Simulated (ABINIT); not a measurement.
## Dielectric calculation of KI (part 2 of 2)

KI (Fm-3m, 2 atoms in the cell); Kohn-Sham DFT of a periodic cell, BLYP, JTH PAW PBE v2.0, no spin polarisation (ABINIT 10.8.3); cutoff 293.88 eV, 6×6×6 k-mesh, fixed occupations. The structure derives from an entry of the Crystallography Open Database. The geometry was changed: volume scaled by 1.04.

Geometry of the input (Å; fractional positions):
```
0.0000  3.5793  3.5793
3.5793  0.0000  3.5793
3.5793  3.5793  0.0000
I  0.5000  0.5000  0.5000
K  0.0000  0.0000  0.0000
```

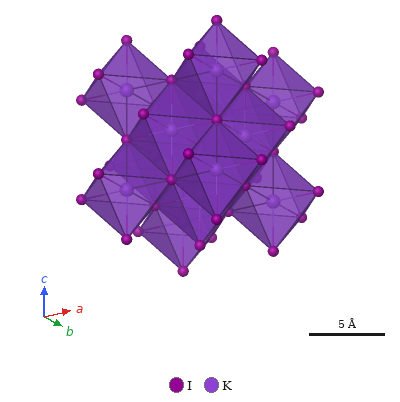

Fig. 1: The input geometry (polyhedral view of the cell 4 times as large as that of the calculation, set on its symmetry axes, seen at an oblique angle; polyhedra are completed across the faces of the cell).

### What the program printed, continued
```
--- !DatasetInfo
iteration_state: {dtset: 2, }
dimensions: {natom: 2, nkpt: 112, mband: 8, nsppol: 1, nspinor: 1, nspden: 1, mpw: 1067, }
cutoff_energies: {ecut:  10.8, pawecutdg:  21.6, }
electrons: {nelect:   1.60000000E+01, charge:   0.00000000E+00, occopt:   1.00000000E+00, tsmear:   1.00000000E-02, }
meta: {optdriver: 1, rfelfd: 2, }
...

 mkfilename : getwfk/=0, take file _WFK from output of DATASET   1.

 Real(R)+Recip(G) space primitive vectors, cartesian coordinates (Bohr,Bohr^-1):
 R(1)=  0.0000000  6.7638291  6.7638291  G(1)= -0.0739226  0.0739226  0.0739226
 R(2)=  6.7638291  0.0000000  6.7638291  G(2)=  0.0739226 -0.0739226  0.0739226
 R(3)=  6.7638291  6.7638291  0.0000000  G(3)=  0.0739226  0.0739226 -0.0739226
 Unit cell volume ucvol=  6.1888203E+02 bohr^3
 Angles (23,13,12)=  6.00000000E+01  6.00000000E+01  6.00000000E+01 degrees
 setup1 : take into account q-point for computing boxcut.

 Coarse grid specifications (used for wave-functions):

 getcut: wavevector=  0.0000  0.0000  0.0000  ngfft=  30  30  30
         ecut(hartree)=     10.800   => boxcut(ratio)=   2.12236

 Fine grid specifications (used for densities):

 getcut: wavevector=  0.0000  0.0000  0.0000  ngfft=  45  45  45
         ecut(hartree)=     21.600   => boxcut(ratio)=   2.19863
--------------------------------------------------------------------------------

 ==>  initialize data related to q vector <==

 The list of irreducible perturbations for this q vector is:
    1)    idir= 1    ipert=   3
    2)    idir= 2    ipert=   3
    3)    idir= 3    ipert=   3

================================================================================

--------------------------------------------------------------------------------
 Perturbation wavevector (in red.coord.)   0.000000  0.000000  0.000000
 Perturbation : derivative vs k along direction   1
 The set of symmetries contains only one element for this perturbation.
 symkpt : not enough symmetry to change the number of k points.

--------------------------------------------------------------------------------

--------------------------------------------------------------------------------

 Initialisation of the first-order wave-functions :
  ireadwf=   0

--- !BeginCycle
iteration_state: {dtset: 2, }
solver: {iscf: -3, nstep: 80, nline: 4, wfoptalg: 10, }
tolerances: {tolwfr: 1.00E-18, }
...

     iter   2DEtotal(Ha)        deltaE(Ha) residm    vres2
-ETOT  1  -10.461045004597     -1.046E+01 2.698E-02 0.000E+00
 ETOT  2  -10.486138532261     -2.509E-02 4.708E-04 0.000E+00
 ETOT  3  -10.486288438771     -1.499E-04 3.100E-06 0.000E+00
 ETOT  4  -10.486289701622     -1.263E-06 4.295E-08 0.000E+00
 ETOT  5  -10.486289715478     -1.386E-08 4.672E-10 0.000E+00
 ETOT  6  -10.486289715665     -1.872E-10 1.514E-11 0.000E+00
 ETOT  7  -10.486289715668     -3.263E-12 4.328E-13 0.000E+00
 ETOT  8  -10.486289715669     -7.461E-14 1.687E-14 0.000E+00
 ETOT  9  -10.486289715669     -1.066E-14 4.602E-16 0.000E+00
 ETOT 10  -10.486289715669     -8.882E-15 1.830E-17 0.000E+00
 ETOT 11  -10.486289715669      1.776E-15 9.934E-19 0.000E+00

 At SCF step   11   max residual=  9.93E-19 < tolwfr=  1.00E-18 =>converged.
================================================================================

 ----iterations are completed or convergence reached----

 Mean square residual over all n,k,spin=   56.344E-20; max=  99.342E-20
 dfpt_looppert : ek2=    2.0710268435E+01
          f-sum rule ratio=    1.0250429415E+00
 Expectation of eigenvalue derivatives (hartree) for nkpt= 112  k points:
  (in case of degenerate eigenvalues, averaged derivative)
 kpt#   1, nband=  8, wtk=  0.00463, kpt=  0.0000  0.0000  0.0000 (reduced coord)
   0.00000   -0.00000   -0.00000   -0.00000    0.00000   -0.00000   -0.00000   -0.00000
 prteigrs : prtvol=0 or 1, do not print more k-points.

 2DEtotal=   -0.1048628972E+02 Ha. Also 2DEtotal=   -0.285346479740E+03 eV
    (  non-var. 2DEtotal :   -1.0486289714E+01 Ha)

--------------------------------------------------------------------------------
 Perturbation wavevector (in red.coord.)   0.000000  0.000000  0.000000
 Perturbation : derivative vs k along direction   2
 The set of symmetries contains only one element for this perturbation.
 symkpt : not enough symmetry to change the number of k points.

--------------------------------------------------------------------------------

--------------------------------------------------------------------------------

 Initialisation of the first-order wave-functions :
  ireadwf=   0

--- !BeginCycle
iteration_state: {dtset: 2, }
solver: {iscf: -3, nstep: 80, nline: 4, wfoptalg: 10, }
tolerances: {tolwfr: 1.00E-18, }
...

     iter   2DEtotal(Ha)        deltaE(Ha) residm    vres2
-ETOT  1  -10.461061560165     -1.046E+01 3.189E-02 0.000E+00
 ETOT  2  -10.486138487948     -2.508E-02 5.616E-04 0.000E+00
 ETOT  3  -10.486288436594     -1.499E-04 3.884E-06 0.000E+00
 ETOT  4  -10.486289701579     -1.265E-06 5.340E-08 0.000E+00
 ETOT  5  -10.486289715476     -1.390E-08 6.003E-10 0.000E+00
 ETOT  6  -10.486289715664     -1.880E-10 1.514E-11 0.000E+00
 ETOT  7  -10.486289715667     -3.253E-12 4.328E-13 0.000E+00
 ETOT  8  -10.486289715668     -1.776E-14 1.687E-14 0.000E+00
 ETOT  9  -10.486289715668      7.105E-15 4.602E-16 0.000E+00
 ETOT 10  -10.486289715668     -3.553E-15 1.830E-17 0.000E+00
 ETOT 11  -10.486289715668     -5.329E-15 9.934E-19 0.000E+00

 At SCF step   11   max residual=  9.93E-19 < tolwfr=  1.00E-18 =>converged.
================================================================================

 ----iterations are completed or convergence reached----

 Mean square residual over all n,k,spin=   56.392E-20; max=  99.342E-20
 dfpt_looppert : ek2=    2.0710268435E+01
          f-sum rule ratio=    1.0250429415E+00
 Expectation of eigenvalue derivatives (hartree) for nkpt= 112  k points:
  (in case of degenerate eigenvalues, averaged derivative)
 kpt#   1, nband=  8, wtk=  0.00463, kpt=  0.0000  0.0000  0.0000 (reduced coord)
  -0.00000    0.00000    0.00000    0.00000    0.00000    0.00000    0.00000    0.00000
 prteigrs : prtvol=0 or 1, do not print more k-points.

 2DEtotal=   -0.1048628972E+02 Ha. Also 2DEtotal=   -0.285346479740E+03 eV
    (  non-var. 2DEtotal :   -1.0486289714E+01 Ha)

--------------------------------------------------------------------------------
 Perturbation wavevector (in red.coord.)   0.000000  0.000000  0.000000
 Perturbation : derivative vs k along direction   3
 The set of symmetries contains only one element for this perturbation.
 symkpt : not enough symmetry to change the number of k points.

--------------------------------------------------------------------------------

--------------------------------------------------------------------------------

 Initialisation of the first-order wave-functions :
  ireadwf=   0

--- !BeginCycle
iteration_state: {dtset: 2, }
solver: {iscf: -3, nstep: 80, nline: 4, wfoptalg: 10, }
tolerances: {tolwfr: 1.00E-18, }
...

     iter   2DEtotal(Ha)        deltaE(Ha) residm    vres2
-ETOT  1  -10.461045481222     -1.046E+01 2.724E-02 0.000E+00
 ETOT  2  -10.486138529094     -2.509E-02 4.756E-04 0.000E+00
 ETOT  3  -10.486288438335     -1.499E-04 3.141E-06 0.000E+00
 ETOT  4  -10.486289701297     -1.263E-06 4.350E-08 0.000E+00
 ETOT  5  -10.486289715154     -1.386E-08 4.742E-10 0.000E+00
 ETOT  6  -10.486289715342     -1.873E-10 1.514E-11 0.000E+00
 ETOT  7  -10.486289715345     -3.189E-12 4.328E-13 0.000E+00
 ETOT  8  -10.486289715345     -1.172E-13 1.687E-14 0.000E+00
 ETOT  9  -10.486289715345      4.974E-14 4.602E-16 0.000E+00
 ETOT 10  -10.486289715345      1.776E-15 1.830E-17 0.000E+00
 ETOT 11  -10.486289715345     -1.599E-14 9.934E-19 0.000E+00

 At SCF step   11   max residual=  9.93E-19 < tolwfr=  1.00E-18 =>converged.
================================================================================

 ----iterations are completed or convergence reached----

 Mean square residual over all n,k,spin=   56.338E-20; max=  99.342E-20
 dfpt_looppert : ek2=    2.0710268435E+01
          f-sum rule ratio=    1.0250429415E+00
 Expectation of eigenvalue derivatives (hartree) for nkpt= 112  k points:
  (in case of degenerate eigenvalues, averaged derivative)
 kpt#   1, nband=  8, wtk=  0.00463, kpt=  0.0000  0.0000  0.0000 (reduced coord)
  -0.00000   -0.00000   -0.00000   -0.00000    0.00000    0.00000    0.00000    0.00000
 prteigrs : prtvol=0 or 1, do not print more k-points.

 2DEtotal=   -0.1048628972E+02 Ha. Also 2DEtotal=   -0.285346479732E+03 eV
    (  non-var. 2DEtotal :   -1.0486289714E+01 Ha)
================================================================================

 ---- first-order wavefunction calculations are completed ----

 respfn : d/dk was computed, but no 2DTE, so no DDB output.

================================================================================
== DATASET  3 ==================================================================

--- !DatasetInfo
iteration_state: {dtset: 3, }
dimensions: {natom: 2, nkpt: 112, mband: 8, nsppol: 1, nspinor: 1, nspden: 1, mpw: 1067, }
cutoff_energies: {ecut:  10.8, pawecutdg:  21.6, }
electrons: {nelect:   1.60000000E+01, charge:   0.00000000E+00, occopt:   1.00000000E+00, tsmear:   1.00000000E-02, }
meta: {optdriver: 1, rfelfd: 3, }
...

 mkfilename : getwfk/=0, take file _WFK from output of DATASET   1.

 mkfilename : getddk/=0, take file _1WF from output of DATASET   2.

 Real(R)+Recip(G) space primitive vectors, cartesian coordinates (Bohr,Bohr^-1):
 R(1)=  0.0000000  6.7638291  6.7638291  G(1)= -0.0739226  0.0739226  0.0739226
 R(2)=  6.7638291  0.0000000  6.7638291  G(2)=  0.0739226 -0.0739226  0.0739226
 R(3)=  6.7638291  6.7638291  0.0000000  G(3)=  0.0739226  0.0739226 -0.0739226
 Unit cell volume ucvol=  6.1888203E+02 bohr^3
 Angles (23,13,12)=  6.00000000E+01  6.00000000E+01  6.00000000E+01 degrees
 setup1 : take into account q-point for computing boxcut.

 Coarse grid specifications (used for wave-functions):

 getcut: wavevector=  0.0000  0.0000  0.0000  ngfft=  30  30  30
         ecut(hartree)=     10.800   => boxcut(ratio)=   2.12236

 Fine grid specifications (used for densities):

 getcut: wavevector=  0.0000  0.0000  0.0000  ngfft=  45  45  45
         ecut(hartree)=     21.600   => boxcut(ratio)=   2.19863
--------------------------------------------------------------------------------

-open ddk wf file :runo_DS2_1WF7
-open ddk wf file :runo_DS2_1WF8
-open ddk wf file :runo_DS2_1WF9

 ==>  initialize data related to q vector <==

 The list of irreducible perturbations for this q vector is:
    1)    idir= 1    ipert=   4

================================================================================

 The perturbation idir=   2  ipert=   4 is
 symmetric of a previously calculated perturbation.
 So, its SCF calculation is not needed.

 The perturbation idir=   3  ipert=   4 is
 symmetric of a previously calculated perturbation.
 So, its SCF calculation is not needed.

--------------------------------------------------------------------------------
 Perturbation wavevector (in red.coord.)   0.000000  0.000000  0.000000
 Perturbation : homogeneous electric field along direction   1
 The set of symmetries contains only one element for this perturbation.
 symkpt : not enough symmetry to change the number of k points.

--------------------------------------------------------------------------------

--------------------------------------------------------------------------------

 Initialisation of the first-order wave-functions :
  ireadwf=   0

--- !BeginCycle
iteration_state: {dtset: 3, }
solver: {iscf: 7, nstep: 80, nline: 4, wfoptalg: 10, }
tolerances: {tolvrs: 1.00E-07, }
...

     iter   2DEtotal(Ha)        deltaE(Ha) residm    vres2
-ETOT  1  -45.724409255841     -4.572E+01 1.084E+00 1.260E+05
 ETOT  2  -56.290996780860     -1.057E+01 4.397E-02 1.118E+04
 ETOT  3  -56.757967559135     -4.670E-01 7.172E-04 2.724E+02
 ETOT  4  -56.770858634262     -1.289E-02 2.307E-05 2.244E+01
 ETOT  5  -56.771271586581     -4.130E-04 6.969E-07 2.404E+00
 ETOT  6  -56.771346571672     -7.499E-05 3.034E-07 2.800E-01
 ETOT  7  -56.771350876409     -4.305E-06 2.205E-08 2.912E-02
 ETOT  8  -56.771351134809     -2.584E-07 1.208E-09 3.183E-03
 ETOT  9  -56.771351139709     -4.900E-09 4.221E-11 2.988E-04
 ETOT 10  -56.771351140349     -6.394E-10 1.416E-12 2.602E-05
 ETOT 11  -56.771351140372     -2.321E-11 1.274E-13 2.197E-06
 ETOT 12  -56.771351140378     -6.573E-12 2.338E-14 1.820E-07
 ETOT 13  -56.771351140378      2.842E-14 1.710E-16 1.659E-08

 At SCF step   13       vres2   =  1.66E-08 < tolvrs=  1.00E-07 =>converged.
-open ddk wf file :runo_DS2_1WF7
-open ddk wf file :runo_DS2_1WF8
-open ddk wf file :runo_DS2_1WF9
================================================================================

 ----iterations are completed or convergence reached----

 Mean square residual over all n,k,spin=   57.559E-18; max=  17.100E-17

 2DEtotal=   -0.5677135114E+02 Ha. Also 2DEtotal=   -0.154482716359E+04 eV
    (  non-var. 2DEtotal :   -5.6771351110E+01 Ha)
================================================================================

 ---- first-order wavefunction calculations are completed ----

 ==> Compute Derivative Database <==
 The violation of the charge neutrality conditions
 by the effective charges is as follows :
    atom        electric field
 displacement     direction
       1               1        0.006095        0.000000
       1               2        0.000000        0.000000
       1               3       -0.000000        0.000000
       2               1        0.000000        0.000000
       2               2        0.006095        0.000000
       2               3        0.000000        0.000000
       3               1       -0.000000        0.000000
       3               2        0.000000        0.000000
       3               3        0.006095        0.000000

 Effective charge tensors after
 imposition of the charge neutrality (if requested by user),
 and eventual restriction to some part :
   atom    displacement
         1         1   -1.151504E+00    8.894047E-12   -5.441470E-12
         1         2   -1.882820E-11   -1.151504E+00    8.812472E-12
         1         3    2.201831E-11   -1.676242E-11   -1.151504E+00
         2         1    1.151504E+00   -8.894047E-12    5.441470E-12
         2         2    1.882820E-11    1.151504E+00   -8.812472E-12
         2         3   -2.201831E-11    1.676242E-11    1.151504E+00
 Now, the imaginary part of the dynamical matrix is zeroed

  Dielectric tensor, in cartesian coordinates,
     j1       j2             matrix element
  dir pert dir pert     real part    imaginary part

   1    4   1    4         2.7811294036        -0.0000000000

   2    4   2    4         2.7811294036        -0.0000000000

   3    4   3    4         2.7811294036        -0.0000000000

  Effective charges, in cartesian coordinates,
  (from electric field response)
   if specified in the inputs, charge neutrality has been imposed
     j1       j2             matrix element
  dir pert dir pert     real part    imaginary part

   1    1   1    4        -1.1515044550         0.0000000000
   1    2   1    4         1.1515044550         0.0000000000

   2    1   2    4        -1.1515044550         0.0000000000
   2    2   2    4         1.1515044550         0.0000000000

   3    1   3    4        -1.1515044550         0.0000000000
   3    2   3    4         1.1515044550         0.0000000000

  Warning: The rigid-atom proper piezoelectric tensor
  from  electric field response requires nsym=1

== END DATASET(S) ==============================================================
================================================================================

 -outvars: echo values of variables after computation  --------
            acell      9.5654988325E+00  9.5654988325E+00  9.5654988325E+00 Bohr
           etotal1    -4.0273004756E+01
           etotal2    -1.0486289715E+01
           etotal3    -5.6771351140E+01
            fcart1    -0.0000000000E+00 -0.0000000000E+00 -0.0000000000E+00
                      -0.0000000000E+00 -0.0000000000E+00 -0.0000000000E+00
            fcart3     0.0000000000E+00  0.0000000000E+00  0.0000000000E+00
                       0.0000000000E+00  0.0000000000E+00  0.0000000000E+00
            rprim      0.0000000000E+00  7.0710678120E-01  7.0710678120E-01
                       7.0710678120E-01  0.0000000000E+00  7.0710678120E-01
                       7.0710678120E-01  7.0710678120E-01  0.0000000000E+00
           strten1    -2.6013774907E-05 -2.6013774907E-05 -2.6013774907E-05
                       0.0000000000E+00  0.0000000000E+00  0.0000000000E+00
           strten3     0.0000000000E+00  0.0000000000E+00  0.0000000000E+00
                       0.0000000000E+00  0.0000000000E+00  0.0000000000E+00
           xangst      3.5792642105E+00  3.5792642105E+00  3.5792642105E+00
                       0.0000000000E+00  0.0000000000E+00  0.0000000000E+00
             xred      5.0000000000E-01  5.0000000000E-01  5.0000000000E-01
                       0.0000000000E+00  0.0000000000E+00  0.0000000000E+00
 Calculation completed.
```

### File anaddb.abo
```
.Version 10.8.3 of ANADDB
================================================================================

 -outvars_anaddb: echo values of input variables ----------------------

 Flags :
     dieflag         2
 Miscellaneous information :
         asr         1

================================================================================

 read the DDB information and perform some checks

  ==== Info on the Cryst% object ====
 Real(R)+Recip(G) space primitive vectors, cartesian coordinates (Bohr,Bohr^-1):
 R(1)=  0.0000000  6.7638291  6.7638291  G(1)= -0.0739226  0.0739226  0.0739226
 R(2)=  6.7638291  0.0000000  6.7638291  G(2)=  0.0739226 -0.0739226  0.0739226
 R(3)=  6.7638291  6.7638291  0.0000000  G(3)=  0.0739226  0.0739226 -0.0739226
 Unit cell volume ucvol=  6.1888203E+02 bohr^3
 Angles (23,13,12)=  6.00000000E+01  6.00000000E+01  6.00000000E+01 degrees
 Time-reversal symmetry is present
 Reduced atomic positions [iatom, xred, symbol]:
    1)    0.5000000  0.5000000  0.5000000   I
    2)    0.0000000  0.0000000  0.0000000   K

 DDB file with 3 blocks has been read.

================================================================================

 Dielectric Tensor and Effective Charges

 anaddb : Zero the imaginary part of the Dynamical Matrix at Gamma,
   and impose the ASR on the effective charges

 The violation of the charge neutrality conditions
 by the effective charges is as follows :
    atom        electric field
 displacement     direction
       1               1        0.006095        0.000000
       1               2        0.000000        0.000000
       1               3       -0.000000        0.000000
       2               1        0.000000        0.000000
       2               2        0.006095        0.000000
       2               3        0.000000        0.000000
       3               1       -0.000000        0.000000
       3               2       -0.000000        0.000000
       3               3        0.006095        0.000000

 Effective charge tensors after
 imposition of the charge neutrality (if requested by user),
 and eventual restriction to some part :
   atom    displacement
         1         1   -1.151504E+00    7.936801E-16   -1.046677E-15
         1         2    1.681859E-15   -1.151504E+00    1.042726E-15
         1         3   -1.681859E-15   -7.936801E-16   -1.151504E+00
         2         1    1.151504E+00   -7.936801E-16    1.046677E-15
         2         2   -1.681859E-15    1.151504E+00   -1.042726E-15
         2         3    1.681859E-15    7.936801E-16    1.151504E+00
 Now, the imaginary part of the dynamical matrix is zeroed

================================================================================

 anaddb : the run completed successfully.
```

### Key numbers

| quantity | value |
| --- | --- |
| outcome | converged |
| space group (tolerance 0.01 Å) | Fm-3m (225) |
| electrons treated | 16 |
| free energy | −1095.8843 eV |
| Fermi energy of the self-consistent step | −2.801 eV |
| pressure | 0.77 GPa |
| largest force (length of the vector) | under 0.001 eV/Å |
| ε∞ (xx, yy, zz) | 2.78, 2.78, 2.78 |
| Born charges (mean of the diagonal) | I1 (−1.15 e); K2 (1.15 e) |
| hardware | 1 thread of Arm Neoverse V2, 24 GiB of memory available, shared host |

### Notes

Settings noted for this run: ecut_ha set to 10.8 (from 12).
